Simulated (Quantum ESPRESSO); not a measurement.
**Projected density-of-states run, with input and output: NiPt (part 3 of 3)**

Continued. System: NiPt (P1, 2 atoms in the cell). Method: Kohn-Sham DFT of a periodic cell, PBEsol, DFT+U, GBRV 1.5 PBEsol, spin-polarised (Quantum ESPRESSO 7.5); cutoff 612.26 eV, 5×5×5 k-mesh, fermi-dirac of 0.2 eV, collinear spins. The structure derives from a Materials Project entry.

Geometry of the input (Å; fractional positions):
```
1.2271  0.7606  4.1751
-1.3423  0.8861  4.1888
0.0511  -1.6662  4.1856
Ni 1.0000  0.9982  0.0035
Pt 0.5000  0.5018  0.4965
```

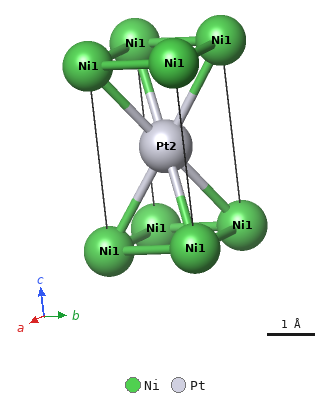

Fig. 1: The structure as given in the input (ball-and-stick view of the reduced cell, seen slightly off an axis; atoms are numbered from 1 in the order of the input). An atom can appear more than once, as a periodic image.

Log, continued
```
     negative rho (up, down):  8.922E-02 8.579E-02

     total energy              =    -553.25392709 Ry
     estimated scf accuracy    <       0.00000003 Ry

     total magnetization       =     1.45 Bohr mag/cell
     absolute magnetization    =     1.61 Bohr mag/cell

     iteration # 33     ecut=    45.00 Ry     beta= 0.30
     Davidson diagonalization with overlap
     ethr =  9.09E-11,  avg # of iterations =  2.0

     negative rho (up, down):  8.922E-02 8.579E-02

     total energy              =    -553.25392739 Ry
     estimated scf accuracy    <       0.00000001 Ry

     total magnetization       =     1.45 Bohr mag/cell
     absolute magnetization    =     1.61 Bohr mag/cell

     iteration # 34     ecut=    45.00 Ry     beta= 0.30
     Davidson diagonalization with overlap
     ethr =  3.41E-11,  avg # of iterations =  2.0

     negative rho (up, down):  8.922E-02 8.579E-02

     total energy              =    -553.25392751 Ry
     estimated scf accuracy    <          6.6E-09 Ry

     total magnetization       =     1.45 Bohr mag/cell
     absolute magnetization    =     1.61 Bohr mag/cell

     iteration # 35     ecut=    45.00 Ry     beta= 0.30
     Davidson diagonalization with overlap
     ethr =  1.95E-11,  avg # of iterations =  1.9

     negative rho (up, down):  8.922E-02 8.579E-02

     total energy              =    -553.25392749 Ry
     estimated scf accuracy    <          4.3E-09 Ry

     total magnetization       =     1.45 Bohr mag/cell
     absolute magnetization    =     1.61 Bohr mag/cell

     iteration # 36     ecut=    45.00 Ry     beta= 0.30
     Davidson diagonalization with overlap
     ethr =  1.27E-11,  avg # of iterations =  2.0

     negative rho (up, down):  8.922E-02 8.579E-02

     total energy              =    -553.25392755 Ry
     estimated scf accuracy    <          1.8E-09 Ry

     total magnetization       =     1.45 Bohr mag/cell
     absolute magnetization    =     1.61 Bohr mag/cell

     iteration # 37     ecut=    45.00 Ry     beta= 0.30
     Davidson diagonalization with overlap
     ethr =  5.25E-12,  avg # of iterations =  2.0

     negative rho (up, down):  8.922E-02 8.579E-02

     total energy              =    -553.25392755 Ry
     estimated scf accuracy    <          1.0E-09 Ry

     total magnetization       =     1.45 Bohr mag/cell
     absolute magnetization    =     1.61 Bohr mag/cell

     iteration # 38     ecut=    45.00 Ry     beta= 0.30
     Davidson diagonalization with overlap
     ethr =  3.04E-12,  avg # of iterations =  1.5

     negative rho (up, down):  8.922E-02 8.579E-02

     total energy              =    -553.25392756 Ry
     estimated scf accuracy    <          6.4E-10 Ry

     total magnetization       =     1.45 Bohr mag/cell
     absolute magnetization    =     1.61 Bohr mag/cell

     iteration # 39     ecut=    45.00 Ry     beta= 0.30
     Davidson diagonalization with overlap
     ethr =  1.90E-12,  avg # of iterations =  1.5

     negative rho (up, down):  8.922E-02 8.579E-02

     total energy              =    -553.25392756 Ry
     estimated scf accuracy    <          5.1E-10 Ry

     total magnetization       =     1.45 Bohr mag/cell
     absolute magnetization    =     1.61 Bohr mag/cell

     iteration # 40     ecut=    45.00 Ry     beta= 0.30
     Davidson diagonalization with overlap
     ethr =  1.50E-12,  avg # of iterations =  1.5

     negative rho (up, down):  8.922E-02 8.579E-02

     total energy              =    -553.25392756 Ry
     estimated scf accuracy    <          4.2E-10 Ry

     total magnetization       =     1.45 Bohr mag/cell
     absolute magnetization    =     1.61 Bohr mag/cell

     iteration # 41     ecut=    45.00 Ry     beta= 0.30
     Davidson diagonalization with overlap
     ethr =  1.24E-12,  avg # of iterations =  2.0

     negative rho (up, down):  8.922E-02 8.579E-02

     Magnetic moment per site  (integrated on atomic sphere of radius R)
     atom   1 (R=0.238)  charge= 16.7155  magn=  1.1232
     atom   2 (R=0.238)  charge= 13.5198  magn=  0.3756

     End of self-consistent calculation

     =================== HUBBARD OCCUPATIONS ===================
     ------------------------ ATOM    1 ------------------------
     Tr[ns(  1)] (up, down, total) =   4.81495  3.66294  8.47790
     Atomic magnetic moment for atom   1 =   1.15201
     SPIN  1
     eigenvalues:
       0.954  0.955  0.961  0.969  0.976
     eigenvectors (columns):
       0.544  0.618  0.306  0.355  0.320
       0.616 -0.520  0.093  0.321 -0.489
       0.093  0.080  0.702 -0.651 -0.262
      -0.390 -0.391  0.627  0.439  0.332
       0.405 -0.434 -0.111 -0.393  0.693
     occupation matrix ns (before diag.):
       0.959 -0.002 -0.004  0.006  0.002
      -0.002  0.961 -0.000 -0.001 -0.009
      -0.004 -0.000  0.965 -0.003 -0.001
       0.006 -0.001 -0.003  0.962  0.002
       0.002 -0.009 -0.001  0.002  0.967
     SPIN  2
     eigenvalues:
       0.288  0.581  0.899  0.934  0.961
     eigenvectors (columns):
      -0.030  0.023 -0.839 -0.437  0.321
       0.062  0.831  0.010 -0.315 -0.454
      -0.815  0.087 -0.288  0.427 -0.253
      -0.572  0.033  0.459 -0.562  0.381
       0.071  0.548  0.037  0.461  0.694
     occupation matrix ns (before diag.):
       0.911 -0.009 -0.027  0.005  0.004
      -0.009  0.693  0.010  0.008 -0.172
      -0.027  0.010  0.501 -0.300  0.016
       0.005  0.008 -0.300  0.719  0.027
       0.004 -0.172  0.016  0.027  0.838
     ------------------------ ATOM    2 ------------------------
     Tr[ns(  2)] (up, down, total) =   4.63083  4.23867  8.86950
     Atomic magnetic moment for atom   2 =   0.39217
     SPIN  1
     eigenvalues:
       0.897  0.914  0.924  0.939  0.957
     eigenvectors (columns):
       0.587  0.736  0.094 -0.298  0.126
       0.108  0.046 -0.840 -0.154 -0.507
      -0.196  0.520 -0.050  0.815 -0.158
      -0.768  0.422 -0.119 -0.422  0.201
       0.127 -0.088 -0.519  0.213  0.813
     occupation matrix ns (before diag.):
       0.911 -0.003 -0.005  0.012  0.001
      -0.003  0.933  0.001 -0.000 -0.014
      -0.005  0.001  0.931 -0.012 -0.000
       0.012 -0.000 -0.012  0.910  0.007
       0.001 -0.014 -0.000  0.007  0.946
     SPIN  2
     eigenvalues:
       0.744  0.778  0.875  0.898  0.943
     eigenvectors (columns):
      -0.328 -0.894  0.114 -0.053  0.278
      -0.070  0.001  0.853 -0.216 -0.469
       0.029 -0.137  0.096  0.949 -0.267
       0.870 -0.170  0.280  0.024  0.368
      -0.362  0.390  0.414  0.224  0.704
     occupation matrix ns (before diag.):
       0.789 -0.012 -0.017  0.030  0.031
      -0.012  0.891  0.004 -0.004 -0.027
      -0.017  0.004  0.899 -0.012 -0.001
       0.030 -0.004 -0.012  0.782  0.066
       0.031 -0.027 -0.001  0.066  0.878

     Number of occupied Hubbard levels =   17.3474

     Number of k-points >= 100: set verbosity='high' to print the bands.

     the Fermi energy is    19.0578 ev

!    total energy              =    -553.25392756 Ry
     estimated scf accuracy    <          2.3E-10 Ry
     smearing contrib. (-TS)   =      -0.01197569 Ry
     internal energy E=F+TS    =    -553.24195187 Ry

     The total energy is F=E-TS. E is the sum of the following terms:
     one-electron contribution =    -231.03553606 Ry
     hartree contribution      =     141.86921807 Ry
     xc contribution           =     -92.08564791 Ry
     ewald contribution        =    -372.31301985 Ry
     Hubbard energy            =       0.32303387 Ry

     total magnetization       =     1.45 Bohr mag/cell
     absolute magnetization    =     1.61 Bohr mag/cell

     convergence has been achieved in  41 iterations

     negative rho (up, down):  8.922E-02 8.579E-02

     Forces acting on atoms (cartesian axes, Ry/au):

     atom    1 type  1   force =    -0.00005016    0.00205765   -0.00569268
     atom    2 type  2   force =     0.00005016   -0.00205765    0.00569268

     Total force =     0.008561     Total SCF correction =     0.000002

     Computing stress (Cartesian axis) and pressure

     negative rho (up, down):  8.922E-02 8.579E-02
          total   stress  (Ry/bohr**3)                   (kbar)     P=       96.76
   0.00137906   0.00016601  -0.00021845          202.87       24.42      -32.14
   0.00016601   0.00026811  -0.00020688           24.42       39.44      -30.43
  -0.00021845  -0.00020688   0.00032615          -32.14      -30.43       47.98

=------------------------------------------------------------------------------=
   JOB DONE.
=------------------------------------------------------------------------------=
```

File projwfc.out
```
This program is part of the open-source Quantum ESPRESSO suite
     for quantum simulation of materials; please cite
         "P. Giannozzi et al., J. Phys.:Condens. Matter 21 395502 (2009);
         "P. Giannozzi et al., J. Phys.:Condens. Matter 29 465901 (2017);
         "P. Giannozzi et al., J. Chem. Phys. 152 154105 (2020);
          URL
     in publications or presentations arising from this work. More details at

     ./tmp/pwscf.save/

     IMPORTANT: XC functional enforced from input :
     Exchange-correlation= PBESOL
                           (   1   4  10   8   0   0   0)
     Any further DFT definition will be discarded
     Please, verify this is what you really want

     G-vector sticks info
     --------------------
     sticks:   dense  smooth     PW     G-vecs:    dense   smooth      PW
     Sum        1123     563    201                20805     7351    1583

     Using Slab Decomposition

     Check: negative core charge=   -0.000004

     negative rho (up, down):  8.922E-02 8.579E-02

     Optimized tetrahedron method (read from file)
     [opt_tetra]  Optimized tetrahedron method is used.

     Calling projwave ....

  Problem Sizes
  natomwfc =           25
  nbnd     =           28
  nkstot   =          520
  npwx     =          939
  nkb      =           36

     Atomic states used for projection
     (read from pseudopotential files):

     state #   1: atom   1 (Ni ), wfc  1 (l=0 m= 1)
     state #   2: atom   1 (Ni ), wfc  2 (l=1 m= 1)
     state #   3: atom   1 (Ni ), wfc  2 (l=1 m= 2)
     state #   4: atom   1 (Ni ), wfc  2 (l=1 m= 3)
     state #   5: atom   1 (Ni ), wfc  3 (l=2 m= 1)
     state #   6: atom   1 (Ni ), wfc  3 (l=2 m= 2)
     state #   7: atom   1 (Ni ), wfc  3 (l=2 m= 3)
     state #   8: atom   1 (Ni ), wfc  3 (l=2 m= 4)
     state #   9: atom   1 (Ni ), wfc  3 (l=2 m= 5)
     state #  10: atom   1 (Ni ), wfc  4 (l=0 m= 1)
     state #  11: atom   1 (Ni ), wfc  5 (l=1 m= 1)
     state #  12: atom   1 (Ni ), wfc  5 (l=1 m= 2)
     state #  13: atom   1 (Ni ), wfc  5 (l=1 m= 3)
     state #  14: atom   2 (Pt ), wfc  1 (l=1 m= 1)
     state #  15: atom   2 (Pt ), wfc  1 (l=1 m= 2)
     state #  16: atom   2 (Pt ), wfc  1 (l=1 m= 3)
     state #  17: atom   2 (Pt ), wfc  2 (l=2 m= 1)
     state #  18: atom   2 (Pt ), wfc  2 (l=2 m= 2)
     state #  19: atom   2 (Pt ), wfc  2 (l=2 m= 3)
     state #  20: atom   2 (Pt ), wfc  2 (l=2 m= 4)
     state #  21: atom   2 (Pt ), wfc  2 (l=2 m= 5)
     state #  22: atom   2 (Pt ), wfc  3 (l=0 m= 1)
     state #  23: atom   2 (Pt ), wfc  4 (l=1 m= 1)
     state #  24: atom   2 (Pt ), wfc  4 (l=1 m= 2)
     state #  25: atom   2 (Pt ), wfc  4 (l=1 m= 3)

[... projections at each k point ...]
Lowdin Charges:

     Atom #   1: total charge =  17.6536, s =  2.3094, p =  6.8543, d =  8.4899,
                 spin up      =   9.3517, s =  1.1478,
                 spin up      =   9.3517, p =  3.3943, pz=  1.1515, px=  1.1228, py=  1.1201,
                 spin up      =   9.3517, d =  4.8095, dz2=  0.9571, dxz=  0.9613, dyz=  0.9650, dx2-y2=  0.9602, dxy=  0.9659,
                 spin down    =   8.3019, s =  1.1616,
                 spin down    =   8.3019, p =  3.4599, pz=  1.1658, px=  1.1515, py=  1.1426,
                 spin down    =   8.3019, d =  3.6804, dz2=  0.9257, dxz=  0.6916, dyz=  0.5040, dx2-y2=  0.7228, dxy=  0.8362,
                 polarization =   1.0498, s = -0.0138, p = -0.0656, d =  1.1292,
     Atom #   2: total charge =  16.2999, s =  0.4200, p =  6.9966, d =  8.8833,
                 spin up      =   8.2734, s =  0.2021,
                 spin up      =   8.2734, p =  3.4750, pz=  1.1426, px=  1.1698, py=  1.1626,
                 spin up      =   8.2734, d =  4.5963, dz2=  0.9034, dxz=  0.9311, dyz=  0.9305, dx2-y2=  0.9025, dxy=  0.9287,
                 spin down    =   8.0266, s =  0.2179,
                 spin down    =   8.0266, p =  3.5216, pz=  1.1814, px=  1.1749, py=  1.1653,
                 spin down    =   8.0266, d =  4.2870, dz2=  0.7963, dxz=  0.8921, dyz=  0.9002, dx2-y2=  0.8117, dxy=  0.8867,
                 polarization =   0.2468, s = -0.0158, p = -0.0467, d =  0.3093,
     Spilling Parameter:   0.0014

=------------------------------------------------------------------------------=
   JOB DONE.
=------------------------------------------------------------------------------=
```

Key numbers

| quantity | value |
| --- | --- |
| outcome | converged |
| space group (tolerance 0.01 Å) | P1 (1) |
| electrons treated | 34 |
| free energy | −7527.4032 eV |
| Fermi energy | 19.058 eV |
| gap on the k-point mesh | none (metallic) |
| net moment of the cell | 1.45 μB |
| integrated absolute moment | 1.61 μB |
| pressure | 9.68 GPa |
| largest force (length of the vector) | 0.156 eV/Å |
| hardware | 1 thread of Intel Xeon @ 2.50GHz (Skylake/Cascade Lake), 16 GiB of memory available, shared host |
| wall time | 12 min |
| peak memory | 0.32 GiB |

Notes

Notes on the run: negative rho. Points of doubt noted for this run: coarse mesh. Spin–orbit coupling is left out, which matters for Pt. The k-point mesh may be coarse for a cell of this size, so the results may not be converged.
